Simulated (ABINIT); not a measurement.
TiAl: phonon calculation (part 2 of 2)

Continued. System: TiAl (Pm-3m, 2 atoms in the cell). Method: Kohn-Sham DFT of a periodic cell, LDA, HGH LDA, no spin polarisation (ABINIT 10.8.3); cutoff 783.69 eV, 10×10×10 k-mesh, fermi-dirac of 0.136 eV. The structure derives from a Materials Project entry. The geometry was changed: volume scaled by 0.92. The settings are looser than a standard set-up, so the numbers are not reference values.

Geometry of the input (Å; fractional positions):
```
3.0919  0.0000  0.0000
0.0000  3.0919  0.0000
0.0000  0.0000  3.0919
Ti 0.0000  0.0000  0.0000
Al 0.5000  0.5000  0.5000
```

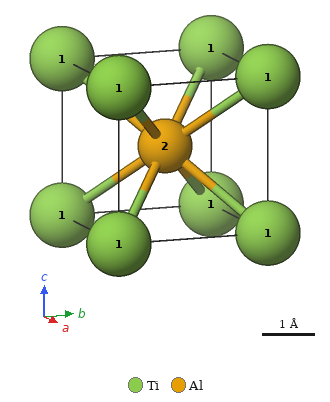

Figure 1. The structure (ball-and-stick view of the cell of the calculation, seen slightly off an axis; atoms are numbered from 1 in the order of the input). An atom can appear more than once, as a periodic image.

What the program printed, continued:
```
--- !EnergyTerms
iteration_state     : {dtset: 1, }
comment             : Components of total free energy in Hartree
kinetic             :  7.09677956158626E+00
hartree             :  1.37022606265665E-01
xc                  : -2.08583717375266E+00
Ewald energy        : -7.71698267439003E+00
psp_core            :  1.63503669248643E-01
local_psp           : -3.59595736538445E-01
non_local_psp       : -2.90572036114978E+00
internal            : -5.67083010873034E+00
'-kT*entropy'       : -3.84359939104099E-03
total_energy        : -5.67467370812138E+00
total_energy_eV     : -1.54415738091604E+02
band_energy         :  1.38486058995205E+00
...

 Cartesian components of stress tensor (hartree/bohr^3)
  sigma(1 1)=  5.81552227E-05  sigma(3 2)=  0.00000000E+00
  sigma(2 2)=  5.81552227E-05  sigma(3 1)=  0.00000000E+00
  sigma(3 3)=  5.81552227E-05  sigma(2 1)=  0.00000000E+00

-Cartesian components of stress tensor (GPa)         [Pressure= -1.7110E+00 GPa]
- sigma(1 1)=  1.71098572E+00  sigma(3 2)=  0.00000000E+00
- sigma(2 2)=  1.71098572E+00  sigma(3 1)=  0.00000000E+00
- sigma(3 3)=  1.71098572E+00  sigma(2 1)=  0.00000000E+00

================================================================================
== DATASET  2 ==================================================================

--- !DatasetInfo
iteration_state: {dtset: 2, }
dimensions: {natom: 2, nkpt: 504, mband: 12, nsppol: 1, nspinor: 1, nspden: 1, mpw: 1492, }
cutoff_energies: {ecut:  28.8, pawecutdg:  -1.0, }
electrons: {nelect:   7.00000000E+00, charge:   0.00000000E+00, occopt:   3.00000000E+00, tsmear:   4.99790782E-03, }
meta: {optdriver: 1, rfphon: 1, }
...

 mkfilename : getwfk/=0, take file _WFK from output of DATASET   1.

 Exchange-correlation functional for the present dataset will be:
  LDA: Perdew-Wang 92 LSD fit to Ceperley-Alder data - ixc=7
  J.P.Perdew and Y.Wang, PRB 45, 13244 (1992)

 Real(R)+Recip(G) space primitive vectors, cartesian coordinates (Bohr,Bohr^-1):
 R(1)=  5.8428860  0.0000000  0.0000000  G(1)=  0.1711483  0.0000000  0.0000000
 R(2)=  0.0000000  5.8428860  0.0000000  G(2)=  0.0000000  0.1711483  0.0000000
 R(3)=  0.0000000  0.0000000  5.8428860  G(3)=  0.0000000  0.0000000  0.1711483
 Unit cell volume ucvol=  1.9947214E+02 bohr^3
 Angles (23,13,12)=  9.00000000E+01  9.00000000E+01  9.00000000E+01 degrees
 setup1 : take into account q-point for computing boxcut.

 getcut: wavevector=  0.0000  0.0000  0.0000  ngfft=  30  30  30
         ecut(hartree)=     28.800   => boxcut(ratio)=   2.12536
--------------------------------------------------------------------------------

 ==>  initialize data related to q vector <==

 The list of irreducible perturbations for this q vector is:
    1)    idir= 1    ipert=   1
    2)    idir= 1    ipert=   2

================================================================================

 The perturbation idir=   2  ipert=   1 is
 symmetric of a previously calculated perturbation.
 So, its SCF calculation is not needed.

 The perturbation idir=   3  ipert=   1 is
 symmetric of a previously calculated perturbation.
 So, its SCF calculation is not needed.

 The perturbation idir=   2  ipert=   2 is
 symmetric of a previously calculated perturbation.
 So, its SCF calculation is not needed.

 The perturbation idir=   3  ipert=   2 is
 symmetric of a previously calculated perturbation.
 So, its SCF calculation is not needed.

--------------------------------------------------------------------------------
 Perturbation wavevector (in red.coord.)   0.000000  0.000000  0.000000
 Perturbation : displacement of atom   1   along direction   1
 Found     8 symmetries that leave the perturbation invariant.
 symkpt : the number of k-points, thanks to the symmetries,
 is reduced to   126 .

--------------------------------------------------------------------------------

--------------------------------------------------------------------------------

 dfpt_looppert : total number of electrons, from k and k+q
  fully or partially occupied states are    7.000000E+00 and    7.000000E+00.
 Initialisation of the first-order wave-functions :
  ireadwf=   0

--- !BeginCycle
iteration_state: {dtset: 2, }
solver: {iscf: 7, nstep: 80, nline: 4, wfoptalg: 0, }
tolerances: {tolvrs: 1.00E-05, }
...

     iter   2DEtotal(Ha)        deltaE(Ha) residm    vres2
-ETOT  1   14.473371431693     -1.144E+03 1.280E+01 2.673E+04
 ETOT  2   7.9155536623603     -6.558E+00 3.215E-02 1.261E+04
 ETOT  3   2.4819264864930     -5.434E+00 9.273E-03 1.650E+01
 ETOT  4   2.4778009799315     -4.126E-03 1.014E-04 4.822E+00
 ETOT  5   2.4762094867715     -1.591E-03 1.324E-05 4.487E-02
 ETOT  6   2.4761951488376     -1.434E-05 3.647E-07 1.707E-03
 ETOT  7   2.4761945181660     -6.307E-07 8.058E-09 3.879E-05
 ETOT  8   2.4761945110631     -7.103E-09 4.342E-10 1.799E-07

 At SCF step    8       vres2   =  1.80E-07 < tolvrs=  1.00E-05 =>converged.
================================================================================

 ----iterations are completed or convergence reached----

 Mean square residual over all n,k,spin=   76.066E-13; max=  43.425E-11

 2DEtotal=    0.2476194511E+01 Ha. Also 2DEtotal=    0.673806852607E+02 eV
    (2DErelax=   -1.1555977103E+03 Ha. 2DEnonrelax=    1.1580739048E+03 Ha)
    (  non-var. 2DEtotal :    2.4762103517E+00 Ha)

--------------------------------------------------------------------------------
 Perturbation wavevector (in red.coord.)   0.000000  0.000000  0.000000
 Perturbation : displacement of atom   2   along direction   1
 Found     8 symmetries that leave the perturbation invariant.
 symkpt : the number of k-points, thanks to the symmetries,
 is reduced to   126 .

--------------------------------------------------------------------------------

--------------------------------------------------------------------------------

 dfpt_looppert : total number of electrons, from k and k+q
  fully or partially occupied states are    7.000000E+00 and    7.000000E+00.
 Initialisation of the first-order wave-functions :
  ireadwf=   0

--- !BeginCycle
iteration_state: {dtset: 2, }
solver: {iscf: 7, nstep: 80, nline: 4, wfoptalg: 0, }
tolerances: {tolvrs: 1.00E-05, }
...

     iter   2DEtotal(Ha)        deltaE(Ha) residm    vres2
-ETOT  1   5.4862820186750     -1.473E+01 5.128E-01 6.875E+03
 ETOT  2   3.8796478603878     -1.607E+00 3.633E-03 3.253E+03
 ETOT  3   2.4694614739035     -1.410E+00 6.572E-03 6.959E+00
 ETOT  4   2.4682121707972     -1.249E-03 3.633E-05 1.611E+00
 ETOT  5   2.4679989195730     -2.133E-04 1.917E-05 5.323E-03
 ETOT  6   2.4679975082420     -1.411E-06 2.418E-07 7.799E-04
 ETOT  7   2.4679973631741     -1.451E-07 2.598E-08 7.234E-06

 At SCF step    7       vres2   =  7.23E-06 < tolvrs=  1.00E-05 =>converged.
================================================================================

 ----iterations are completed or convergence reached----

 Mean square residual over all n,k,spin=   23.376E-11; max=  25.982E-09

 2DEtotal=    0.2467997363E+01 Ha. Also 2DEtotal=    0.671576295034E+02 eV
    (2DErelax=   -1.7747005880E+01 Ha. 2DEnonrelax=    2.0215003243E+01 Ha)
    (  non-var. 2DEtotal :    2.4680181187E+00 Ha)

================================================================================

 ---- first-order wavefunction calculations are completed ----

 ==> Compute Derivative Database <==

  Dynamical matrix, in cartesian coordinates,
   if specified in the inputs, asr has been imposed
     j1       j2             matrix element
  dir pert dir pert     real part    imaginary part

   1    1   1    1         0.0722953525         0.0000000000
   1    1   1    2        -0.0722953525         0.0000000000

   2    1   2    1         0.0722953525         0.0000000000
   2    1   2    2        -0.0722953525         0.0000000000

   3    1   3    1         0.0722953525         0.0000000000
   3    1   3    2        -0.0722953525         0.0000000000

   1    2   1    1        -0.0722920235         0.0000000000
   1    2   1    2         0.0722920235         0.0000000000

   2    2   2    1        -0.0722920235         0.0000000000
   2    2   2    2         0.0722920235         0.0000000000

   3    2   3    1        -0.0722920235         0.0000000000
   3    2   3    2         0.0722920235         0.0000000000

  Phonon wavevector (reduced coordinates) :  0.00000  0.00000  0.00000
 Phonon energies in Hartree :
  -1.664846E-08 -1.659346E-08 -1.642731E-08  1.515960E-03  1.515960E-03
   1.515960E-03
 Phonon frequencies in cm-1    :
  -3.653915E-03 -3.641843E-03 -3.605378E-03  3.327147E+02  3.327147E+02
   3.327147E+02

== END DATASET(S) ==============================================================
================================================================================

 -outvars: echo values of variables after computation  --------
            acell      1.0000000000E+00  1.0000000000E+00  1.0000000000E+00 Bohr
           etotal1    -5.6746737081E+00
           etotal2     2.4679973632E+00
            fcart1    -0.0000000000E+00 -0.0000000000E+00 -0.0000000000E+00
                      -0.0000000000E+00 -0.0000000000E+00 -0.0000000000E+00
            fcart2     0.0000000000E+00  0.0000000000E+00  0.0000000000E+00
                       0.0000000000E+00  0.0000000000E+00  0.0000000000E+00
            rprim      5.8428860134E+00  0.0000000000E+00  0.0000000000E+00
                       0.0000000000E+00  5.8428860134E+00  0.0000000000E+00
                       0.0000000000E+00  0.0000000000E+00  5.8428860134E+00
           strten1     5.8155222724E-05  5.8155222724E-05  5.8155222724E-05
                       0.0000000000E+00  0.0000000000E+00  0.0000000000E+00
           strten2     0.0000000000E+00  0.0000000000E+00  0.0000000000E+00
                       0.0000000000E+00  0.0000000000E+00  0.0000000000E+00
           xangst      0.0000000000E+00  0.0000000000E+00  0.0000000000E+00
                       1.5459610610E+00  1.5459610610E+00  1.5459610610E+00
             xred      0.0000000000E+00  0.0000000000E+00  0.0000000000E+00
                       5.0000000000E-01  5.0000000000E-01  5.0000000000E-01
 Calculation completed.
```

File anaddb.abo:
```
.Version 10.8.3 of ANADDB
================================================================================

 -outvars_anaddb: echo values of input variables ----------------------

 Miscellaneous information :
       eivec         1
         asr         2
      chneut         0
 First list of wavevector (reduced coord.) :
       nph1l         1
       qph1l
                     0.00000000E+00  0.00000000E+00  0.00000000E+00    1.000E+00

================================================================================

 read the DDB information and perform some checks

  ==== Info on the Cryst% object ====
 Real(R)+Recip(G) space primitive vectors, cartesian coordinates (Bohr,Bohr^-1):
 R(1)=  5.8428860  0.0000000  0.0000000  G(1)=  0.1711483  0.0000000  0.0000000
 R(2)=  0.0000000  5.8428860  0.0000000  G(2)=  0.0000000  0.1711483  0.0000000
 R(3)=  0.0000000  0.0000000  5.8428860  G(3)=  0.0000000  0.0000000  0.1711483
 Unit cell volume ucvol=  1.9947214E+02 bohr^3
 Angles (23,13,12)=  9.00000000E+01  9.00000000E+01  9.00000000E+01 degrees
 Time-reversal symmetry is present
 Reduced atomic positions [iatom, xred, symbol]:
    1)    0.0000000  0.0000000  0.0000000  Ti
    2)    0.5000000  0.5000000  0.5000000  Al

 DDB file with 3 blocks has been read.

================================================================================

 Treat the first list of vectors

  Phonon wavevector (reduced coordinates) :  0.00000  0.00000  0.00000
 Phonon energies in Hartree :
  -1.664848E-08 -1.659346E-08 -1.642733E-08  1.515960E-03  1.515960E-03
   1.515960E-03
 Phonon frequencies in cm-1    :
  -3.653919E-03 -3.641843E-03 -3.605383E-03  3.327147E+02  3.327147E+02
   3.327147E+02

 Eigendisplacements
 (will be given, for each mode : in cartesian coordinates
   for each atom the real part of the displacement vector,
   then the imaginary part of the displacement vector - absolute values smaller than 1.0d-7 are set to zero)
  Mode number    1   Energy   -1.664848E-08
 Attention : low frequency mode.
   (Could be unstable or acoustic mode)
   1  0.00000000E+00  0.00000000E+00 -2.70699198E-03
      0.00000000E+00  0.00000000E+00  0.00000000E+00
   2  0.00000000E+00  0.00000000E+00 -2.70705431E-03
      0.00000000E+00  0.00000000E+00  0.00000000E+00
  Mode number    2   Energy   -1.659346E-08
 Attention : low frequency mode.
   (Could be unstable or acoustic mode)
   1  0.00000000E+00 -2.70699198E-03  0.00000000E+00
      0.00000000E+00  0.00000000E+00  0.00000000E+00
   2  0.00000000E+00 -2.70705430E-03  0.00000000E+00
      0.00000000E+00  0.00000000E+00  0.00000000E+00
  Mode number    3   Energy   -1.642733E-08
 Attention : low frequency mode.
   (Could be unstable or acoustic mode)
   1  2.70699198E-03  0.00000000E+00  0.00000000E+00
      0.00000000E+00  0.00000000E+00  0.00000000E+00
   2  2.70705431E-03  0.00000000E+00  0.00000000E+00
      0.00000000E+00  0.00000000E+00  0.00000000E+00
  Mode number    4   Energy    1.515960E-03
   1  0.00000000E+00  0.00000000E+00  2.03213828E-03
      0.00000000E+00  0.00000000E+00  0.00000000E+00
   2  0.00000000E+00  0.00000000E+00 -3.60604118E-03
      0.00000000E+00  0.00000000E+00  0.00000000E+00
  Mode number    5   Energy    1.515960E-03
   1  0.00000000E+00 -2.03213828E-03  0.00000000E+00
      0.00000000E+00  0.00000000E+00  0.00000000E+00
   2  0.00000000E+00  3.60604118E-03  0.00000000E+00
      0.00000000E+00  0.00000000E+00  0.00000000E+00
  Mode number    6   Energy    1.515960E-03
   1  2.03213828E-03  0.00000000E+00  0.00000000E+00
      0.00000000E+00  0.00000000E+00  0.00000000E+00
   2 -3.60604118E-03  0.00000000E+00  0.00000000E+00
      0.00000000E+00  0.00000000E+00  0.00000000E+00

 Analysis of degeneracies and characters (maximum tolerance=1.00E-06 a.u.)
 For each vibration mode, or group of modes if degenerate,
 the characters are given for each symmetry operation (see the list in the log file).
 Symmetry characters of vibration mode #   1
       degenerate with vibration modes #   2 to    3
  3.0 -3.0 -1.0  1.0 -1.0  1.0 -1.0  1.0  1.0 -1.0 -1.0  1.0  1.0 -1.0 -1.0  1.0
 -0.0  0.0  0.0 -0.0  0.0 -0.0 -0.0  0.0  1.0 -1.0 -1.0  1.0 -1.0  1.0  1.0 -1.0
 -0.0  0.0  0.0 -0.0 -0.0  0.0  0.0 -0.0  1.0 -1.0  1.0 -1.0 -1.0  1.0 -1.0  1.0
 Symmetry characters of vibration mode #   4
       degenerate with vibration modes #   5 to    6
  3.0 -3.0 -1.0  1.0 -1.0  1.0 -1.0  1.0  1.0 -1.0 -1.0  1.0  1.0 -1.0 -1.0  1.0
  0.0 -0.0 -0.0  0.0 -0.0  0.0  0.0 -0.0  1.0 -1.0 -1.0  1.0 -1.0  1.0  1.0 -1.0
  0.0 -0.0 -0.0  0.0  0.0 -0.0 -0.0  0.0  1.0 -1.0  1.0 -1.0 -1.0  1.0 -1.0  1.0

================================================================================

 anaddb : the run completed successfully.
```

Summary:

| quantity | value |
| --- | --- |
| outcome | converged |
| space group (tolerance 0.01 Å) | Pm-3m (221) |
| electrons treated | 7 |
| free energy | −154.4157 eV |
| Fermi energy | 8.621 eV |
| gap on the k-point mesh | none (metallic) |
| pressure | −1.71 GPa |
| largest force (length of the vector) | under 0.001 eV/Å |
| hardware | 1 thread of Arm Neoverse V1, 112 GiB of memory available, shared host |

Settings noted for this run: diemix set to 0.3; ecut_ha set to 28.8 (from 32). The settings depart from the standard set-up of this series, which can bear on the numbers. Points of doubt noted for this run: cutoff too low for stress.
